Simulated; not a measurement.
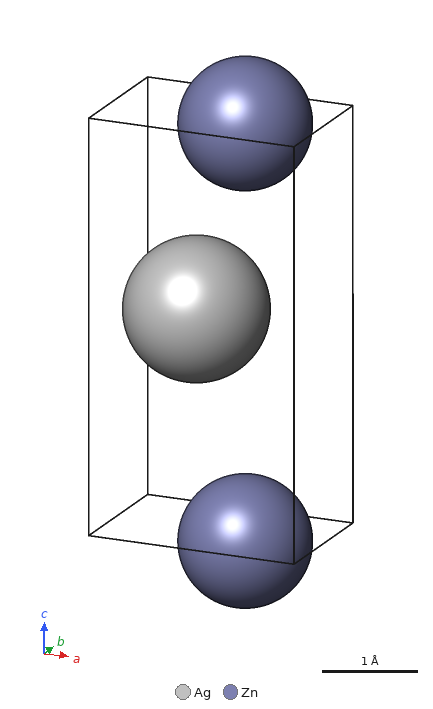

A spheres-only rendering, viewed slightly off an axis. The unit cell is outlined; an atom on or near a face, edge or corner is repeated at each equivalent position. Cell: a = 2.92 Å, b = 2.92 Å, c = 4.45 Å, α = 90.00°, β = 90.04°, γ = 120.00°.

The structure was taken from a structure listed in the Materials Project. Earlier steps of the study may have refined or changed the cell and positions. It went into a calculation with the program.

Question: What can be read from this drawing?

Answer: The compound is ZnAg. Within 0.01 Å the space group is P-6m2 (No. 187), primitive hexagonal. It has 2 atoms to the cell (1 Zn, 1 Ag).

Run with an electronic-structure code, DFT PBEsol, scalar-relativistic, plane waves, PAW and these settings: a basis cut at 420 eV, k-points about 0.16 Å⁻¹ apart, Gaussian smearing of 0.1 eV, no spin polarisation.

Question: Is it conducting or gapped at this level?

Answer: No gap: in this calculation bands cross the Fermi level.

Question: List the Bader charges.

Answer: Zn +0.20 e; Ag -0.20 e.

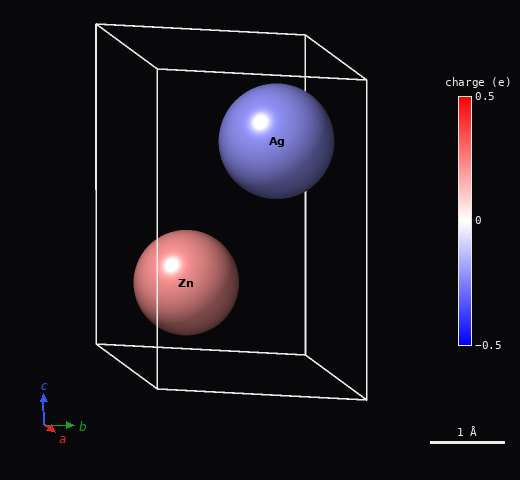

The atoms coloured by those charges. The run's cell of 2 atoms is drawn, so axes and origin can differ from the first picture.

Question: Is this an equilibrium geometry for the method given?

Answer: No. All forces vanish to within 0.01 eV/Å. The pressure is -6.0 GPa, so the cell would contract.

The PBEsol single point behind this (2 atoms in its input) needed 2.4 min on one thread (processor not recorded). The program was a development build.
